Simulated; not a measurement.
## Zn₁₅S₁₆ (charge −2): geometry relaxation (part 1 of 3)

Zn₁₅S₁₆ (defect cell, 31 atoms in the cell, total charge −2), computed with DFT r2SCAN, scalar-relativistic, plane waves, PAW, spin-polarised.

The structure derives from a Materials Project entry. It belongs to a series of runs on one base structure; here: Zn vacancy (site a), charge -2, atoms relaxed at the host's cell, started again with a moment of 2 μB.

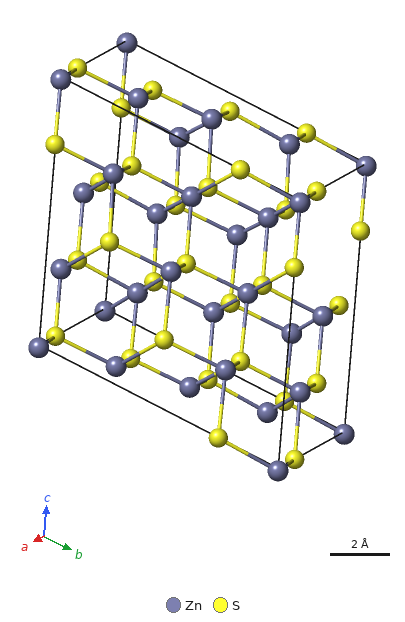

*The input geometry (ball-and-stick view of the cell of the calculation, seen slightly off an axis).*

Near neighbours in the crystal (not all of them lie inside the picture): Zn has 4 S at 2.27 to 2.36 Å; S has 3 Zn at 2.27 Å; S has 4 Zn at 2.33 to 2.36 Å.

**Summary**

| quantity | value |
| --- | --- |
| outcome | converged |
| electrons treated | 278 |
| free energy | −64394.4821 eV |
| Fermi energy | 7.164 eV |
| gap on the k-point mesh | 3.90 eV |
| net moment of the cell | 0.00 μB |
| integrated absolute moment | 0.00 μB |
| final volume | 625.81 Å³ |
| largest force (length of the vector) at the end | 0.006 eV/Å |
| hardware | 8 threads of Intel Xeon @ 2.10GHz (Emerald Rapids), 189 GiB of memory available, shared host |
| wall time | 2.8 min (CPU time 19 min) |
| peak memory | 5.4 GiB |

The electronic state found may not be the lowest one. The program warns: starting moments were lost or changed.

**Input**
```yaml
crystal:
  lattice:
    - [-5.3884039933, -5.3884039933, 5.3884039933]
    - [5.3884039933, -5.3884039933, -5.3884039933]
    - [5.3884039933, 5.3884039933, 5.3884039933]
  atoms:
    - { symbol: Zn, position: [-0.0014523707, -0.0004943919, -0.0100976468] }
    - { symbol: Zn, position: [0.4909227061, 0.748029562, 0.7490684035] }
    - { symbol: Zn, position: [0.250032244, 0.7480611695, -0.0100780118] }
    - { symbol: Zn, position: [0.009095995, 0.7586222287, 0.2566203442] }
    - { symbol: Zn, position: [0.7500246347, -0.0004818685, 0.2490076731] }
    - { symbol: Zn, position: [0.49086038, -0.0004973121, 0.4975342161] }
    - { symbol: Zn, position: [-0.0015451049, 0.240401183, 0.7490442634] }
    - { symbol: Zn, position: [0.7499831702, 0.4995004031, 0.7489944939] }
    - { symbol: Zn, position: [0.501477058, 0.491880269, 0.0005668168] }
    - { symbol: Zn, position: [0.25000231, 0.4995267455, 0.2490167325] }
    - { symbol: Zn, position: [0.0091277258, 0.5071891442, 0.5081768077] }
    - { symbol: Zn, position: [0.7576216919, 0.7586780838, 0.508153854] }
    - { symbol: Zn, position: [0.7423855352, 0.2510396119, 0.0005701733] }
    - { symbol: Zn, position: [0.5015161203, 0.2509860729, 0.2414234611] }
    - { symbol: Zn, position: [0.249957571, 0.2404528488, 0.4975305507] }
    - { symbol: S, position: [0.2500405206, 0.7553676476, 0.7490382338], spin: 0.5 }
    - { symbol: S, position: [0.0001826181, 0.749694959, -0.0014529709] }
    - { symbol: S, position: [0.4998101525, 0.4988663357, 0.7490519318] }
    - { symbol: S, position: [0.2499926856, 0.4988768593, -0.0011663726] }
    - { symbol: S, position: [0.0004618024, 0.5001859504, 0.2496915285] }
    - { symbol: S, position: [0.7506509553, 0.7499864691, 0.2496856782] }
    - { symbol: S, position: [0.4995472388, 0.7497228514, 0.4992356285] }
    - { symbol: S, position: [0.0058475418, -0.0004544877, 0.7490279028], spin: 0.5 }
    - { symbol: S, position: [0.7493091909, 0.2493204313, 0.7490397898] }
    - { symbol: S, position: [0.4941610417, 0.2436808284, -0.0067896364], spin: 0.5 }
    - { symbol: S, position: [0.2500082521, 0.249349355, 0.2483744738] }
    - { symbol: S, position: [0.0001711705, 0.2490869801, 0.4992324076] }
    - { symbol: S, position: [0.7506503102, 0.5001845199, 0.4994817497] }
    - { symbol: S, position: [0.7493899938, -0.000466947, -0.0011600121] }
    - { symbol: S, position: [0.4998440363, -0.0004779753, 0.2483986854] }
    - { symbol: S, position: [0.2499790801, -0.0004347076, 0.5048035884], spin: 0.5 }
  host:
    lattice:
      - [0.0, 2.6942019967, 2.6942019967]
      - [2.6942019967, 0.0, 2.6942019967]
      - [2.6942019967, 2.6942019967, 0.0]
    atoms:
      - { symbol: Zn, position: [0.0, 0.0, 0.0] }
      - { symbol: S, position: [0.75, 0.75, 0.75] }
total_charge: -2
basis:
  ecutwfc: 500
  xc_grid: 3
kpoints:
  mp_grid: { grid: [2, 2, 2], shift: [0.5, 0.5, 0.5] }
hamiltonian:
  xc: r2scan
scf:
  occupations: { method: gaussian, width: 0.01 }
output:
  forces: true
  stress: false
  eigenvalues: true
  populations: true
  charged_corrections:
    defect_position: [0.25, 0.0, 0.75]
    epsilon: [[8.5167, 0.0, 0.0], [0.0, 8.5167, 0.0], [0.0, 0.0, 8.5167]]
  write_density: true
  write_potential: true
  elf: true
  volumetric_format: npy
magnetization:
  spin_polarized: true
relax:
  adjacent_minimum: "off"
  f_tol: 0.025
  max_steps: 45
```

Launch command:
```bash
dft run input.yaml --threads 8 --pin off --max-ram 20480MiB --backend cpu --events-out ev --progress --plain --runs-dir out
```

**Log**
```
Engine: dft, x86_64-unknown-linux-gnu
Pseudopotentials: kind: paw
Pseudopotential: Zn, paw, valence charge 12, recommended cutoff 500 eV (meta_gga), Zn.paw
Pseudopotential: S, paw, valence charge 6, recommended cutoff 500 eV (meta_gga), S.paw
Functional definition: r2SCAN
  parameter k0 = 0.174
  parameter k1 = 0.065
  parameter a1 = 4.9479
  exchange = r2scan_x(k0 = k0, k1 = k1, a1 = a1)
  correlation = r2scan_c
Crystal: 31 atoms, lattice volume = 625.807 Å³
Basis set: ecut = 500 eV, 15947 PW (Γ), exchange–correlation on 216×216×216 points (27 copies of the dense FFT grid, shifted against one another)
Bands: 171, of which v1, the nominal top of the filled ones, is band 139 counted from 1 (138 counted from 0)
Symmetry: 1 space group operations
Space group: P1 (ITA 1), of the structure as read, at distance tolerance 8.6e-5 Å
Magnetic group: BNS 1.1 (UNI 1), of the structure as read, at distance tolerance 8.6e-5 Å
k-points: 4 of 8 (time reversal used)
Non-local potential: Zn, projectors of the file, l = 0: 2, l = 1: 2, l = 2: 3, l = 3: 1
Non-local potential: S, projectors of the file, l = 0: 2, l = 1: 2, l = 2: 2
PAW form: soft (Blöchl's): semilocal exchange-correlation on the pseudo side does not see the compensation charge
PAW frozen core: Zn, regenerated for the run's functional (the file was generated under x = pbe(κ = 0.804, μ = 0.2195149727645171), c = pbe(β = 0.06672455060314922))
PAW frozen core: S, regenerated for the run's functional (the file was generated under x = pbe(κ = 0.804, μ = 0.2195149727645171), c = pbe(β = 0.06672455060314922))
PAW one-centre angular grid: Zn, 590 points (default); XC on 261 of its mesh's 2673 points in the sphere
PAW one-centre angular grid: S, 302 points (default); XC on 160 Gauss nodes
Initial density: superposition of atomic densities (chi_scale 0.1, normalization cell, long waves kept (reshape's long-wave potential 0.12 eV rms))
Starting moments: Σ|m| = 2 μB on 4 of 31 sites
Initial wavefunctions: pseudopotential atomic-orbital guess
Functional: x = r2scan, c = r2scan; τ floored in thin density (d = 2e-4 eV/Å³)
iter 1 solved again at ethr=1.76e-3 eV; its pass at ethr=3.10e-3 eV (dr2=4.90e0 eV) is discarded
SCF iter   1: F=—  HF=-64393.540428 eV  |F-HF|=—  |Δ(HF+E_count)|=         —  Δρ=1.74e-2 (↑1.52e-2 ↓1.74e-2)  dr2=4.91e0  dr2_τ=6.50e-2  dr2_m=1.46e-1  M=0.000 μB ∫|m|=0.478 μB  β_m=0.30  ethr=1.76e-3  ⟨swp⟩=4.9  Hψ=7128  notcnv=0
preconditioner: auto → Resta (q_TF=auto, 2.383 Å⁻¹)  ε∞=5.8  [insulator: Δε(μ)=3.907 eV  Ē_g=11.301 eV  σ=0.010 eV  W_gap=1.00  n_scr=140 (ndim 8)  ℏωp=24.7 eV  f_vac=0.002  D(μ)=0.00/eV (n_scr^D=0)  ε∞_Penn≈5.8]
spin=Collinear: Resta preconditioning applied to the charge; magnetization (m = ρ↑ − ρ↓) channel mixes plain (no charge-response kernel on spin).
SCF iter   2: F=—  HF=-64394.163299 eV  |F-HF|=—  |Δ(HF+E_count)|=   6.23e-1  Δρ=1.30e-2 (↑1.16e-2 ↓1.30e-2)  dr2=2.76e0  dr2_τ=4.77e-3  dr2_m=8.04e-2  M=0.000 μB ∫|m|=0.359 μB  β_m=0.30  ethr=1.76e-3  ⟨swp⟩=2.0  Hψ=1620  notcnv=0  defer=56  κ⁻¹=1.0e0(r=1)
SCF iter   3: F=—  HF=-64394.388152 eV  |F-HF|=—  |Δ(HF+E_count)|=   2.25e-1  Δρ=4.14e-3 (↑4.14e-3 ↓3.16e-3)  dr2=1.21e-1  dr2_τ=5.26e-3  dr2_m=4.24e-2  M=0.000 μB ∫|m|=0.298 μB  β_m=0.30  ethr=9.94e-4  ⟨swp⟩=5.0  Hψ=2697  notcnv=0  defer=62  κ⁻¹=3.0e-3(r=2)
SCF iter   4: F=—  HF=-64394.437716 eV  |F-HF|=—  |Δ(HF+E_count)|=   4.96e-2  Δρ=2.68e-3 (↑2.68e-3 ↓2.17e-3)  dr2=4.19e-2  dr2_τ=2.84e-4  dr2_m=2.34e-2  M=0.000 μB ∫|m|=0.238 μB  β_m=0.30  ethr=4.36e-5  ⟨swp⟩=3.4  Hψ=2756  notcnv=0  defer=194  κ⁻¹=7.7e-4(r=3)
SCF iter   5: F=—  HF=-64394.459472 eV  |F-HF|=—  |Δ(HF+E_count)|=   2.18e-2  Δρ=1.63e-3 (↑1.63e-3 ↓1.61e-3)  dr2=5.17e-3  dr2_τ=1.16e-4  dr2_m=1.30e-2  M=0.000 μB ∫|m|=0.192 μB  β_m=0.30  ethr=1.51e-5  ⟨swp⟩=2.5  Hψ=2300  notcnv=0  defer=194  κ⁻¹=3.4e-4(r=4)
SCF iter   6: F=—  HF=-64394.469259 eV  |F-HF|=—  |Δ(HF+E_count)|=   9.79e-3  Δρ=1.21e-3 (↑1.16e-3 ↓1.21e-3)  dr2=2.55e-3  dr2_τ=5.43e-5  dr2_m=7.34e-3  M=0.000 μB ∫|m|=0.155 μB  β_m=0.30  ethr=1.86e-6  ⟨swp⟩=2.0  Hψ=1818  notcnv=0  defer=194  κ⁻¹=7.2e-5(r=5)
SCF iter   7: F=—  HF=-64394.475256 eV  |F-HF|=—  |Δ(HF+E_count)|=   6.00e-3  Δρ=8.79e-4 (↑8.79e-4 ↓8.42e-4)  dr2=1.85e-4  dr2_τ=2.98e-5  dr2_m=4.18e-3  M=0.000 μB ∫|m|=0.126 μB  β_m=0.30  ethr=9.18e-7  ⟨swp⟩=2.0  Hψ=2252  notcnv=0  defer=194
Mixer restart at iter 7: flushing history
spin-set hold released at iteration 7 (site moments contracting): the magnetisation degrees of freedom join the quasi-Newton model from the next iteration; the mixer history was flushed
SCF iter   8: F=—  HF=-64394.478059 eV  |F-HF|=—  |Δ(HF+E_count)|=   2.80e-3  Δρ=6.65e-4 (↑6.65e-4 ↓6.43e-4)  dr2=1.02e-4  dr2_τ=1.76e-5  dr2_m=2.41e-3  M=0.000 μB ∫|m|=0.102 μB  β_m=0.30  ethr=6.67e-8  ⟨swp⟩=2.0  Hψ=2244  notcnv=0  defer=194  κ⁻¹=1.0e0(r=1)
SCF iter   9: F=—  HF=-64394.481911 eV  |F-HF|=—  |Δ(HF+E_count)|=   3.85e-3  Δρ=8.10e-5 (↑6.94e-5 ↓8.10e-5)  dr2=9.33e-6  dr2_τ=4.17e-7  dr2_m=3.13e-5  M=0.000 μB ∫|m|=0.026 μB  β_m=0.30  ethr=3.66e-8  ⟨swp⟩=3.0  Hψ=3373  notcnv=0  defer=194  κ⁻¹=7.2e-4(r=2)
SCF iter  10: F=—  HF=-64394.482012 eV  |F-HF|=—  |Δ(HF+E_count)|=   1.01e-4  Δρ=5.08e-5 (↑4.57e-5 ↓5.08e-5)  dr2=2.62e-6  dr2_τ=1.57e-7  dr2_m=1.29e-5  M=0.000 μB ∫|m|=0.016 μB  β_m=0.30  ethr=3.36e-9  ⟨swp⟩=23.5  Hψ=15535  notcnv=0  κ⁻¹=5.1e-4(r=3)
SCF iter  11: F=—  HF=-64394.482078 eV  |F-HF|=—  |Δ(HF+E_count)|=   6.62e-5  Δρ=1.61e-5 (↑1.39e-5 ↓1.61e-5)  dr2=7.56e-7  dr2_τ=6.48e-9  dr2_m=1.15e-6  M=0.000 μB ∫|m|=0.004 μB  β_m=0.30  ethr=9.41e-10  ⟨swp⟩=12.1  Hψ=13657  notcnv=0  κ⁻¹=5.2e-5(r=4)
SCF iter  12: F=—  HF=-64394.482081 eV  |F-HF|=—  |Δ(HF+E_count)|=   3.18e-6  Δρ=3.86e-6 (↑3.49e-6 ↓3.86e-6)  dr2=3.99e-8  dr2_τ=5.14e-10  dr2_m=7.09e-8  M=0.000 μB ∫|m|=0.001 μB  β_m=0.30  ethr=2.72e-10  ⟨swp⟩=9.6  Hψ=11742  notcnv=0  κ⁻¹=4.8e-6(r=5)
SCF iter  13: F=-64394.482081 eV  HF=-64394.482081 eV  |F-HF|=6.30e-8  |Δ(HF+E_count)|=   8.10e-8  Δρ=2.23e-6 (↑2.23e-6 ↓1.98e-6)  dr2=2.24e-8  dr2_τ=2.63e-10  dr2_m=2.17e-8  M=0.000 μB ∫|m|=0.000 μB  ethr=1.43e-11  ⟨swp⟩=8.0  Hψ=8458  notcnv=0
WARN: the starting moments were not kept: the SCF closed with an absolute magnetisation of 3.2e-4 μB, where they sum to 2 μB in size (4 sites). That is at most 0.1 of that sum. Measured as dr2_m measures the in/out step, that magnetisation stands 3.1e-9 eV from none, at or under the dr2_threshold of 1.6e-5 eV: it is no larger than a step whose dr2_m would equal this threshold. The system may hold no moment; this SCF shows only that its start led to no more than that. To try another start: raise the starting moments (crystal.atoms[].spin, magnetization.per_species, magnetization.initial_magnetization, or on a non-collinear deck that types none of these the spinor_matrix: blocks that start its atoms; where the total moment is fixed, keep their sum and leave initial_magnetization as it is; typed ones take the place of any that the run laid by itself, positive ones on a crystal's lanthanoids without a Hubbard term where scf.initial_density.shell_occupations: [] is typed) or, if the notice of its spin-set hold's release reads "site moments contracting" or "site moments show no strong build", lengthen the hold (scf.mixing.spin_hold: { on: { confirm: 4 } }). Each may lead to a state that holds a moment. A second SCF, from the converged charge density, with the starting moments and any scf.initial_density.shell_occupations laid on it anew, would have followed, and was not run: the deck does not ask for one (magnetization.retry_lost_moments is false, the default). To let it run, set magnetization.retry_lost_moments: true and run the deck again, where that key's refused combinations let it; where memory then withholds it, that run's warning says so.
SCF 1 converged in 13 iterations: F = -64394.482081 eV  dr2 = 2.24e-8
  greatest PAW one-centre occupation: 0.984 electrons in one spin orbital (limit 2), on the Zn atom at site 5 (counted from 0), in its partial waves of l = 2
relax step   1: F+E_penalty+E_count = -64394.48208098 eV  Δ(F+E_penalty+E_count) = +0.000e0 eV  max|allowed force component| = 4.703e-3 eV/Å  Δτ_max = 0.0000 Å  (13 SCF iters, dr2 threshold 1.56e-5 eV, accepted)
Initial density: handed on by an earlier stage of this run
Starting moments: Σ|m| = 2 μB on 4 of 31 sites; this step starts from the density that it was given
Initial wavefunctions: those handed on with the density
iter 1 solved again at ethr=8.15e-12 eV; its pass at ethr=3.10e-3 eV (dr2=2.27e-8 eV) is discarded
SCF iter   1: F=—  HF=-64394.482081 eV  |F-HF|=—  |Δ(HF+E_count)|=         —  Δρ=2.23e-6 (↑2.23e-6 ↓1.98e-6)  dr2=2.24e-8  dr2_τ=2.63e-10  dr2_m=2.17e-8  M=0.000 μB ∫|m|=0.000 μB  β_m=0.30  ethr=8.15e-12  ⟨swp⟩=1.0  Hψ=3216  notcnv=0
preconditioner: auto → Resta (q_TF=auto, 2.383 Å⁻¹)  ε∞=5.8  [insulator: Δε(μ)=3.900 eV  Ē_g=11.319 eV  σ=0.010 eV  W_gap=1.00  n_scr=140 (ndim 8)  ℏωp=24.7 eV  f_vac=0.020  D(μ)=0.00/eV (n_scr^D=0)  ε∞_Penn≈5.8]
spin=Collinear: Resta preconditioning applied to the charge; magnetization (m = ρ↑ − ρ↓) channel mixes plain (no charge-response kernel on spin).
SCF iter   2: F=—  HF=-64394.482081 eV  |F-HF|=—  |Δ(HF+E_count)|=   3.59e-8  Δρ=1.69e-6 (↑1.69e-6 ↓1.49e-6)  dr2=1.35e-8  dr2_τ=1.54e-10  dr2_m=1.22e-8  M=0.000 μB ∫|m|=0.000 μB  β_m=0.30  ethr=8.06e-12  ⟨swp⟩=5.0  Hψ=7238  notcnv=0  κ⁻¹=1.0e0(r=1)
SCF iter   3: F=—  HF=-64394.482081 eV  |F-HF|=—  |Δ(HF+E_count)|=   4.89e-8  Δρ=5.30e-7 (↑3.59e-7 ↓5.30e-7)  dr2=2.38e-9  dr2_τ=1.39e-11  dr2_m=7.54e-10  M=0.000 μB ∫|m|=0.000 μB  β_m=0.30  ethr=4.84e-12  ⟨swp⟩=7.0  Hψ=7956  notcnv=0  κ⁻¹=2.9e-3(r=2)
SCF iter   4: F=-64394.482081 eV  HF=-64394.482081 eV  |F-HF|=3.13e-10  |Δ(HF+E_count)|=   1.69e-9  Δρ=1.56e-7 (↑1.56e-7 ↓1.54e-7)  dr2=2.47e-10  dr2_τ=8.86e-13  dr2_m=1.04e-10  M=0.000 μB ∫|m|=0.000 μB  ethr=1.00e-12  ⟨swp⟩=6.0  Hψ=6909  notcnv=0
the starting moments were not kept: the SCF closed with an absolute magnetisation of 9.6e-6 μB, where they sum to 2 μB in size (4 sites). That is at most 0.1 of that sum. Measured as dr2_m measures the in/out step, that magnetisation stands 1.9e-12 eV from none, at or under the dr2_threshold of 1.0e-7 eV: it is no larger than a step whose dr2_m would equal this threshold.
SCF 2 converged in 4 iterations: F = -64394.482081 eV  dr2 = 2.47e-10
relax step   2: F+E_penalty+E_count = -64394.48208101 eV  Δ(F+E_penalty+E_count) = -2.390e-8 eV  max|allowed force component| = 4.714e-3 eV/Å  Δτ_max = 0.0000 Å  (4 SCF iters, accepted)
iter 1 solved again at ethr=1.00e-12 eV; its pass at ethr=3.10e-3 eV (dr2=2.35e-10 eV) is discarded
SCF iter   1: F=—  HF=-64394.482081 eV  |F-HF|=—  |Δ(HF+E_count)|=         —  Δρ=1.56e-7 (↑1.56e-7 ↓1.54e-7)  dr2=2.47e-10  dr2_τ=8.87e-13  dr2_m=1.04e-10  M=0.000 μB ∫|m|=0.000 μB  β_m=0.30  ethr=1.00e-12  ⟨swp⟩=2.8  Hψ=5205  notcnv=0
spin=Collinear: Resta preconditioning applied to the charge; magnetization (m = ρ↑ − ρ↓) channel mixes plain (no charge-response kernel on spin).
SCF iter   2: F=-64394.482081 eV  HF=-64394.482081 eV  |F-HF|=1.46e-10  |Δ(HF+E_count)|=  1.75e-10  Δρ=1.19e-7 (↑1.19e-7 ↓1.12e-7)  dr2=1.70e-10  dr2_τ=3.81e-13  dr2_m=5.23e-11  M=0.000 μB ∫|m|=0.000 μB  ethr=1.00e-12  ⟨swp⟩=5.0  Hψ=5625  notcnv=0
the starting moments were not kept: the SCF closed with an absolute magnetisation of 7.6e-6 μB, where they sum to 2 μB in size (4 sites). That is at most 0.1 of that sum. Measured as dr2_m measures the in/out step, that magnetisation stands 1.2e-12 eV from none, at or under the dr2_threshold of 1.0e-7 eV: it is no larger than a step whose dr2_m would equal this threshold.
SCF 3 converged in 2 iterations: F = -64394.482081 eV  dr2 = 1.70e-10
```
